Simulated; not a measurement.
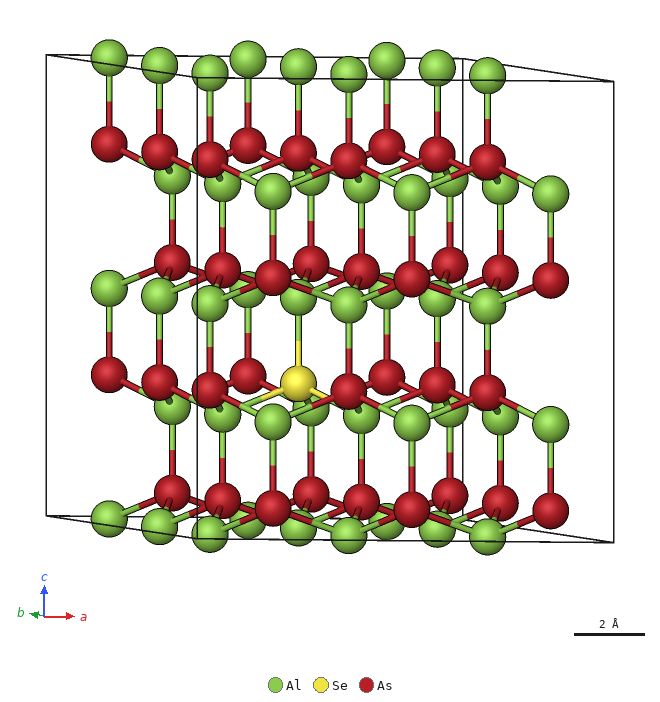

**Figure 1.** The starting structure (ball-and-stick view of the cell of the calculation, seen at an oblique angle). An atom can appear more than once, as a periodic image. Near neighbours in the periodic cell (some may lie outside the picture): Al has 3 As at 2.48 to 2.49 Å and 1 Se at 2.48 to 2.49 Å; Al has 4 As at 2.48 to 2.49 Å; Se has 4 Al at 2.48 to 2.49 Å; As has 4 Al at 2.48 to 2.49 Å.

# Geometry relaxation, with input and output: Al36As35Se (part 1 of 5)

- system: Al36As35Se (defect cell, 72 atoms in the cell)
- method: DFT PBE, scalar-relativistic, plane waves, PAW, spin-polarised

The structure derives from a Materials Project entry. It belongs to a series of runs on one base structure; here: Se on a As site (b), charge +0, atoms relaxed at the host's cell.

## Output
```
Engine: dft, aarch64-unknown-linux-gnu
Pseudopotentials: kind: paw
Pseudopotential: Al, paw, valence charge 3, recommended cutoff 420 eV (normal), Al.paw
Pseudopotential: Se, paw, valence charge 16, recommended cutoff 420 eV (normal), Se.paw
Pseudopotential: As, paw, valence charge 15, recommended cutoff 420 eV (normal), As.paw
Functional definition: PBE
  parameter kappa = 0.804
  parameter beta = 0.06672455060314922
  exchange = pbe_x(kappa = kappa, mu = beta*pi^2/3)
  correlation = pbe_c(beta = beta)
Crystal: 72 atoms, lattice volume = 1691.087 Å³
Basis set: ecut = 420 eV, 33087 PW (Γ), exchange–correlation on 180×180×180 points (8 copies of the dense FFT grid, shifted against one another)
Bands: 397, of which v1, the nominal top of the filled ones, is band 325 counted from 1 (324 counted from 0)
Symmetry: 6 space group operations
Space group: P3m1 (ITA 156), of the structure as read, at distance tolerance 1.2e-4 Å
Magnetic group: BNS 156.49 (UNI 1279), of the structure as read, at distance tolerance 1.2e-4 Å
k-points: 1
Non-local potential: Al, projectors of the file, l = 0: 2, l = 1: 2, l = 2: 1
Non-local potential: Se, projectors of the file, l = 0: 2, l = 1: 2, l = 2: 3, l = 3: 1
Non-local potential: As, projectors of the file, l = 0: 2, l = 1: 2, l = 2: 3, l = 3: 1
PAW form: soft (Blöchl's): semilocal exchange-correlation on the pseudo side does not see the compensation charge
PAW one-centre angular grid: Al, 110 points (default); XC on 64 Gauss nodes
PAW one-centre angular grid: Se, 590 points (default); XC on 64 Gauss nodes
PAW one-centre angular grid: As, 590 points (default); XC on 64 Gauss nodes
Initial density: superposition of atomic densities (chi_scale 0.1, normalization cell, long waves kept (reshape's long-wave potential 0.38 eV rms))
Starting moments: Σ|m| = 1 μB on 5 of 72 sites
Initial wavefunctions: pseudopotential atomic-orbital guess
Functional: x = pbe(κ = 0.804, μ = 0.2195149727645171), c = pbe(β = 0.06672455060314922)
SCF iter   1: F=—  HF=-194825.854373 eV  |F-HF|=—  |Δ(HF+E_count)|=         —  Δρ=2.12e-2 (↑2.12e-2 ↓2.04e-2)  dr2=6.38e1  dr2_m=6.64e-2  M=0.434 μB ∫|m|=0.525 μB  β_m=0.30  ethr=3.10e-3  ⟨swp⟩=6.0  Hψ=3048  notcnv=0  defer=32
preconditioner: auto → Kerker (q_TF=auto, 2.326 Å⁻¹)  [metal: Δε(μ)=0.008 eV  Ē_g=8.338 eV  σ=0.010 eV  W_gap=0.43  n_scr=362 (ndim 8)  ℏωp=15.4 eV  f_vac=0.000  D(μ)=95.70/eV (n_scr^D=900)]
spin=Collinear: Kerker preconditioning applied to the charge; magnetization (m = ρ↑ − ρ↓) channel mixes plain (no charge-response kernel on spin).
SCF iter   2: F=—  HF=-194820.424876 eV  |F-HF|=—  |Δ(HF+E_count)|=    5.43e0  Δρ=1.65e-2 (↑1.65e-2 ↓1.59e-2)  dr2=4.23e1  dr2_m=3.37e-2  M=0.486 μB ∫|m|=0.576 μB  β_m=0.30  ethr=3.10e-3  ⟨swp⟩=2.0  Hψ=926  notcnv=0  defer=93
SCF iter   3: F=—  HF=-194811.393924 eV  |F-HF|=—  |Δ(HF+E_count)|=    9.03e0  Δρ=4.97e-3 (↑4.97e-3 ↓4.62e-3)  dr2=6.33e0  dr2_m=1.71e-2  M=0.730 μB ∫|m|=0.790 μB  β_m=0.30  ethr=3.10e-3  ⟨swp⟩=4.0  Hψ=1256  notcnv=0  defer=93
SCF iter   4: F=—  HF=-194810.787977 eV  |F-HF|=—  |Δ(HF+E_count)|=   6.06e-1  Δρ=3.51e-3 (↑3.51e-3 ↓3.34e-3)  dr2=3.22e0  dr2_m=8.70e-3  M=0.959 μB ∫|m|=1.027 μB  β_m=0.30  ethr=9.75e-4  ⟨swp⟩=4.0  Hψ=1594  notcnv=0  defer=130
SCF iter   5: F=—  HF=-194810.833706 eV  |F-HF|=—  |Δ(HF+E_count)|=   4.57e-2  Δρ=2.20e-3 (↑2.14e-3 ↓2.20e-3)  dr2=6.71e-1  dr2_m=5.93e-3  M=0.997 μB ∫|m|=1.076 μB  β_m=0.30  ethr=4.97e-4  ⟨swp⟩=5.0  Hψ=1357  notcnv=0  defer=130
SCF iter   6: F=—  HF=-194810.582364 eV  |F-HF|=—  |Δ(HF+E_count)|=   2.51e-1  Δρ=1.43e-3 (↑1.37e-3 ↓1.43e-3)  dr2=1.76e-1  dr2_m=4.24e-3  M=1.000 μB ∫|m|=1.088 μB  β_m=0.30  ethr=1.03e-4  ⟨swp⟩=4.5  Hψ=1605  notcnv=0  defer=130
SCF iter   7: F=—  HF=-194810.589244 eV  |F-HF|=—  |Δ(HF+E_count)|=   6.88e-3  Δρ=9.19e-4 (↑9.19e-4 ↓8.99e-4)  dr2=7.24e-2  dr2_m=2.62e-3  M=1.000 μB ∫|m|=1.097 μB  β_m=0.30  ethr=2.71e-5  ⟨swp⟩=4.0  Hψ=993  notcnv=0  defer=130
SCF iter   8: F=—  HF=-194810.554688 eV  |F-HF|=—  |Δ(HF+E_count)|=   3.46e-2  Δρ=5.57e-4 (↑5.57e-4 ↓4.15e-4)  dr2=2.05e-2  dr2_m=1.64e-3  M=1.000 μB ∫|m|=1.106 μB  β_m=0.30  ethr=1.12e-5  ⟨swp⟩=5.0  Hψ=2010  notcnv=0  defer=130
Mixer restart at iter 8: flushing history
spin-set hold released at iteration 8 (site moments contracting): the magnetisation degrees of freedom join the quasi-Newton model from the next iteration; the mixer history was flushed
SCF iter   9: F=—  HF=-194810.558079 eV  |F-HF|=—  |Δ(HF+E_count)|=   3.39e-3  Δρ=4.31e-4 (↑4.31e-4 ↓3.24e-4)  dr2=1.59e-2  dr2_m=9.51e-4  M=1.000 μB ∫|m|=1.113 μB  β_m=0.65  ethr=3.16e-6  ⟨swp⟩=2.5  Hψ=899  notcnv=0  defer=130
preconditioner: auto → Resta (q_TF=auto, 2.326 Å⁻¹)  ε∞=4.6  [insulator: Δε(μ)=0.101 eV  Ē_g=8.096 eV  σ=0.010 eV  W_gap=1.00  n_scr=362 (ndim 8)  ℏωp=15.4 eV  f_vac=0.029  D(μ)=0.00/eV (n_scr^D=0)  ε∞_Penn≈4.6]
spin=Collinear: Resta preconditioning applied to the charge; magnetization (m = ρ↑ − ρ↓) channel mixes plain (no charge-response kernel on spin).
SCF iter  10: F=—  HF=-194810.565565 eV  |F-HF|=—  |Δ(HF+E_count)|=   7.49e-3  Δρ=1.25e-4 (↑1.25e-4 ↓1.07e-4)  dr2=1.82e-3  dr2_m=2.97e-5  M=1.000 μB ∫|m|=1.140 μB  β_m=0.69  ethr=2.45e-6  ⟨swp⟩=5.0  Hψ=1000  notcnv=0  defer=130
SCF iter  11: F=—  HF=-194810.566946 eV  |F-HF|=—  |Δ(HF+E_count)|=   1.38e-3  Δρ=5.32e-5 (↑5.32e-5 ↓4.70e-5)  dr2=3.81e-4  dr2_m=5.56e-6  M=1.000 μB ∫|m|=1.148 μB  β_m=0.84  ethr=2.80e-7  ⟨swp⟩=3.0  Hψ=1435  notcnv=0  defer=130
SCF iter  12: F=—  HF=-194810.567248 eV  |F-HF|=—  |Δ(HF+E_count)|=   3.02e-4  Δρ=1.51e-5 (↑1.51e-5 ↓1.48e-5)  dr2=3.42e-5  dr2_m=7.60e-7  M=1.000 μB ∫|m|=1.147 μB  β_m=0.84  ethr=5.88e-8  ⟨swp⟩=2.5  Hψ=954  notcnv=0  defer=130
SCF iter  13: F=—  HF=-194810.567272 eV  |F-HF|=—  |Δ(HF+E_count)|=   2.36e-5  Δρ=7.10e-6 (↑7.10e-6 ↓5.65e-6)  dr2=5.03e-6  dr2_m=1.96e-7  M=1.000 μB ∫|m|=1.146 μB  β_m=0.87  ethr=2.41e-9  ⟨swp⟩=13.5  Hψ=4180  notcnv=0
SCF iter  14: F=-194810.567278 eV  HF=-194810.567278 eV  |F-HF|=1.44e-7  |Δ(HF+E_count)|=   5.48e-6  Δρ=2.55e-6 (↑2.55e-6 ↓1.93e-6)  dr2=7.42e-7  dr2_m=1.81e-8  M=1.000 μB ∫|m|=1.146 μB  ethr=7.76e-10  ⟨swp⟩=4.0  Hψ=2512  notcnv=0
SCF 1 converged in 14 iterations: F = -194810.567278 eV  dr2 = 7.42e-7
  greatest PAW one-centre occupation: 1.000 electrons in one spin orbital (limit 2), on the Se atom at site 36 (counted from 0), in its partial waves of l = 2
relax step   1: F+E_penalty+E_count = -194810.56727765 eV  Δ(F+E_penalty+E_count) = +0.000e0 eV  max|allowed force component| = 8.279e-1 eV/Å  Δτ_max = 0.0000 Å  (14 SCF iters, dr2 threshold 1.56e-5 eV, accepted)
Initial density: handed on by an earlier stage of this run
Starting moments: Σ|m| = 1 μB on 5 of 72 sites; this step starts from the density that it was given
Initial wavefunctions: those handed on with the density
iter 1 solved again at ethr=8.20e-6 eV; its pass at ethr=3.10e-3 eV (dr2=5.32e-2 eV) is discarded
SCF iter   1: F=—  HF=-194810.707940 eV  |F-HF|=—  |Δ(HF+E_count)|=         —  Δρ=5.59e-4 (↑5.49e-4 ↓5.59e-4)  dr2=5.44e-2  dr2_m=9.76e-5  M=1.000 μB ∫|m|=1.147 μB  β_m=0.30  ethr=8.20e-6  ⟨swp⟩=3.0  Hψ=2258  notcnv=0  defer=128
preconditioner: auto → Resta (q_TF=auto, 2.326 Å⁻¹)  ε∞=4.6  [insulator: Δε(μ)=0.136 eV  Ē_g=8.063 eV  σ=0.010 eV  W_gap=1.00  n_scr=362 (ndim 8)  ℏωp=15.4 eV  f_vac=0.026  D(μ)=0.00/eV (n_scr^D=0)  ε∞_Penn≈4.6]
spin=Collinear: Resta preconditioning applied to the charge; magnetization (m = ρ↑ − ρ↓) channel mixes plain (no charge-response kernel on spin).
SCF iter   2: F=—  HF=-194810.702836 eV  |F-HF|=—  |Δ(HF+E_count)|=   5.10e-3  Δρ=4.39e-4 (↑4.29e-4 ↓4.39e-4)  dr2=2.79e-2  dr2_m=7.37e-5  M=1.000 μB ∫|m|=1.148 μB  β_m=0.65  ethr=8.20e-6  ⟨swp⟩=3.5  Hψ=819  notcnv=0  defer=128
SCF iter   3: F=—  HF=-194810.699075 eV  |F-HF|=—  |Δ(HF+E_count)|=   3.76e-3  Δρ=9.95e-5 (↑9.95e-5 ↓9.85e-5)  dr2=1.09e-3  dr2_m=8.95e-6  M=1.000 μB ∫|m|=1.154 μB  β_m=0.72  ethr=4.29e-6  ⟨swp⟩=3.5  Hψ=1350  notcnv=0  defer=128
SCF iter   4: F=—  HF=-194810.699213 eV  |F-HF|=—  |Δ(HF+E_count)|=   1.38e-4  Δρ=3.77e-5 (↑3.77e-5 ↓3.24e-5)  dr2=1.48e-4  dr2_m=2.18e-6  M=1.000 μB ∫|m|=1.156 μB  β_m=0.75  ethr=1.67e-7  ⟨swp⟩=2.0  Hψ=1443  notcnv=0  defer=128
SCF iter   5: F=-194810.699269 eV  HF=-194810.699257 eV  |F-HF|=1.22e-5  |Δ(HF+E_count)|=   4.42e-5  Δρ=1.38e-5 (↑1.38e-5 ↓1.19e-5)  dr2=1.37e-5  dr2_m=1.68e-7  M=1.000 μB ∫|m|=1.157 μB  ethr=6.60e-9  ⟨swp⟩=10.0  Hψ=3831  notcnv=0
SCF 2 converged in 5 iterations: F = -194810.699269 eV  dr2 = 1.37e-5
relax step   2: F+E_penalty+E_count = -194810.69926924 eV  Δ(F+E_penalty+E_count) = -1.320e-1 eV  max|allowed force component| = 1.083e-1 eV/Å  Δτ_max = 0.0867 Å  (5 SCF iters, dr2 threshold 4.28e-5 eV, accepted)
SCF iter   1: F=—  HF=-194810.705477 eV  |F-HF|=—  |Δ(HF+E_count)|=         —  Δρ=2.97e-4 (↑2.97e-4 ↓2.28e-4)  dr2=5.33e-3  dr2_m=1.25e-4  M=1.000 μB ∫|m|=1.157 μB  β_m=0.30  ethr=7.29e-6  ⟨swp⟩=3.0  Hψ=1609  notcnv=0  defer=130
preconditioner: auto → Resta (q_TF=auto, 2.326 Å⁻¹)  ε∞=4.6  [insulator: Δε(μ)=0.123 eV  Ē_g=8.059 eV  σ=0.010 eV  W_gap=1.00  n_scr=362 (ndim 8)  ℏωp=15.4 eV  f_vac=0.026  D(μ)=0.00/eV (n_scr^D=0)  ε∞_Penn≈4.6]
spin=Collinear: Resta preconditioning applied to the charge; magnetization (m = ρ↑ − ρ↓) channel mixes plain (no charge-response kernel on spin).
SCF iter   2: F=—  HF=-194810.704872 eV  |F-HF|=—  |Δ(HF+E_count)|=   6.05e-4  Δρ=2.08e-4 (↑2.08e-4 ↓1.64e-4)  dr2=2.38e-3  dr2_m=6.30e-5  M=1.000 μB ∫|m|=1.157 μB  β_m=0.62  ethr=8.21e-7  ⟨swp⟩=2.0  Hψ=1503  notcnv=0  defer=130
SCF iter   3: F=—  HF=-194810.704483 eV  |F-HF|=—  |Δ(HF+E_count)|=   3.89e-4  Δρ=3.34e-5 (↑3.27e-5 ↓3.34e-5)  dr2=8.66e-5  dr2_m=8.83e-7  M=1.000 μB ∫|m|=1.157 μB  β_m=0.74  ethr=3.67e-7  ⟨swp⟩=2.0  Hψ=1317  notcnv=0  defer=130
SCF iter   4: F=—  HF=-194810.704780 eV  |F-HF|=—  |Δ(HF+E_count)|=   2.97e-4  Δρ=8.66e-6 (↑8.66e-6 ↓8.19e-6)  dr2=8.03e-6  dr2_m=3.45e-8  M=1.000 μB ∫|m|=1.157 μB  β_m=0.79  ethr=1.33e-8  ⟨swp⟩=2.0  Hψ=1313  notcnv=0  defer=130
SCF iter   5: F=—  HF=-194810.704780 eV  |F-HF|=—  |Δ(HF+E_count)|=   7.39e-7  Δρ=2.83e-6 (↑2.83e-6 ↓2.61e-6)  dr2=1.01e-6  dr2_m=7.00e-9  M=1.000 μB ∫|m|=1.157 μB  β_m=0.78  ethr=1.24e-9  ⟨swp⟩=2.0  Hψ=1313  notcnv=0  defer=130
SCF iter   6: F=-194810.704781 eV  HF=-194810.704780 eV  |F-HF|=1.00e-7  |Δ(HF+E_count)|=   1.89e-7  Δρ=1.19e-6 (↑1.19e-6 ↓1.19e-6)  dr2=1.43e-7  dr2_m=7.91e-10  M=1.000 μB ∫|m|=1.157 μB  ethr=1.13e-10  ⟨swp⟩=10.0  Hψ=3182  notcnv=0
SCF 3 converged in 6 iterations: F = -194810.704781 eV  dr2 = 1.43e-7
relax step   3: F+E_penalty+E_count = -194810.70478057 eV  Δ(F+E_penalty+E_count) = -5.511e-3 eV  max|allowed force component| = 2.959e-2 eV/Å  Δτ_max = 0.0197 Å  (6 SCF iters, dr2 threshold 7.33e-7 eV, accepted)
SCF iter   1: F=—  HF=-194810.704702 eV  |F-HF|=—  |Δ(HF+E_count)|=         —  Δρ=5.14e-5 (↑5.14e-5 ↓3.36e-5)  dr2=1.05e-4  dr2_m=5.33e-6  M=1.000 μB ∫|m|=1.157 μB  β_m=0.30  ethr=1.59e-7  ⟨swp⟩=2.0  Hψ=1594  notcnv=0  defer=130
preconditioner: auto → Resta (q_TF=auto, 2.326 Å⁻¹)  ε∞=4.6  [insulator: Δε(μ)=0.123 eV  Ē_g=8.058 eV  σ=0.010 eV  W_gap=1.00  n_scr=362 (ndim 8)  ℏωp=15.4 eV  f_vac=0.026  D(μ)=0.00/eV (n_scr^D=0)  ε∞_Penn≈4.6]
spin=Collinear: Resta preconditioning applied to the charge; magnetization (m = ρ↑ − ρ↓) channel mixes plain (no charge-response kernel on spin).
SCF iter   2: F=—  HF=-194810.704679 eV  |F-HF|=—  |Δ(HF+E_count)|=   2.22e-5  Δρ=3.57e-5 (↑3.57e-5 ↓2.40e-5)  dr2=4.81e-5  dr2_m=2.70e-6  M=1.000 μB ∫|m|=1.157 μB  β_m=0.62  ethr=1.61e-8  ⟨swp⟩=2.0  Hψ=1442  notcnv=0  defer=130
SCF iter   3: F=—  HF=-194810.704985 eV  |F-HF|=—  |Δ(HF+E_count)|=   3.06e-4  Δρ=4.28e-6 (↑3.79e-6 ↓4.28e-6)  dr2=1.08e-6  dr2_m=1.99e-8  M=1.000 μB ∫|m|=1.157 μB  β_m=0.79  ethr=7.42e-9  ⟨swp⟩=2.0  Hψ=1313  notcnv=0  defer=130
SCF iter   4: F=—  HF=-194810.704985 eV  |F-HF|=—  |Δ(HF+E_count)|=   3.11e-7  Δρ=1.03e-6 (↑1.03e-6 ↓9.99e-7)  dr2=1.43e-7  dr2_m=5.02e-10  M=1.000 μB ∫|m|=1.157 μB  β_m=0.80  ethr=1.66e-10  ⟨swp⟩=2.0  Hψ=1313  notcnv=0  defer=130
SCF iter   5: F=-194810.704985 eV  HF=-194810.704985 eV  |F-HF|=8.73e-10  |Δ(HF+E_count)|=   1.30e-8  Δρ=3.40e-7 (↑3.40e-7 ↓3.21e-7)  dr2=1.33e-8  dr2_m=7.05e-11  M=1.000 μB ∫|m|=1.157 μB  ethr=1.54e-11  ⟨swp⟩=7.5  Hψ=2848  notcnv=0
SCF 4 converged in 5 iterations: F = -194810.704985 eV  dr2 = 1.33e-8
relax step   4: F+E_penalty+E_count = -194810.70498534 eV  Δ(F+E_penalty+E_count) = -2.048e-4 eV  max|allowed force component| = 9.308e-3 eV/Å  Δτ_max = 0.0032 Å  (5 SCF iters, accepted)
```

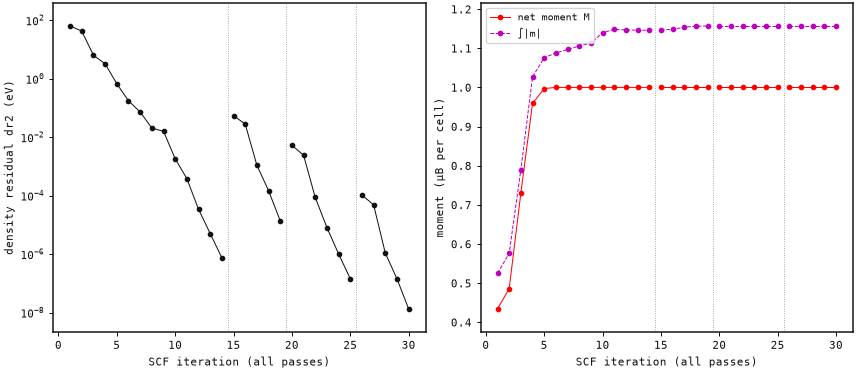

**Figure 2.** Convergence of the self-consistent field: density residual dr2 and magnetic moment against the SCF iteration. The dotted lines part the SCF passes of the relaxation: geometry steps, rejected trials and re-solves on a re-selected basis. The passes take 14, 5, 6 and 5 iterations. The net moment goes from 0.4 to 1.0 μB per cell.

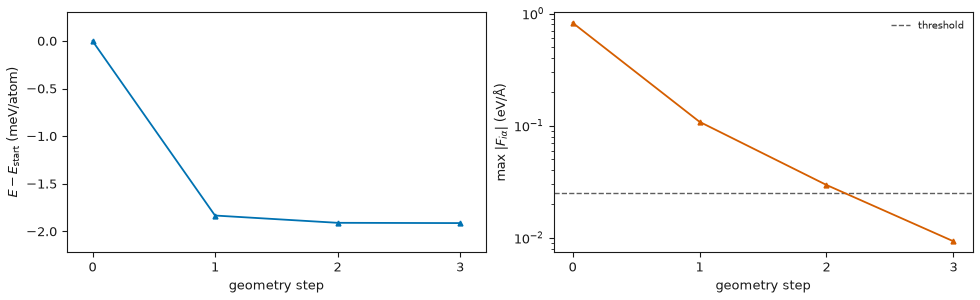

**Figure 3.** Progress of the relaxation, step by step (the first geometry is step 0 here and step 1 in the log).

Run time: a run of the PBE relaxation behind this (72 atoms in its input) took 3.2 min on 4 threads of Arm Neoverse V1, with a peak memory of 3.7 GiB. The command was `dft run input.yaml --threads 4 --pin off --max-ram 10240MiB --backend cpu --events-out ev --progress --plain --runs-dir out`. The machine was shared with other jobs. The program was a development build.
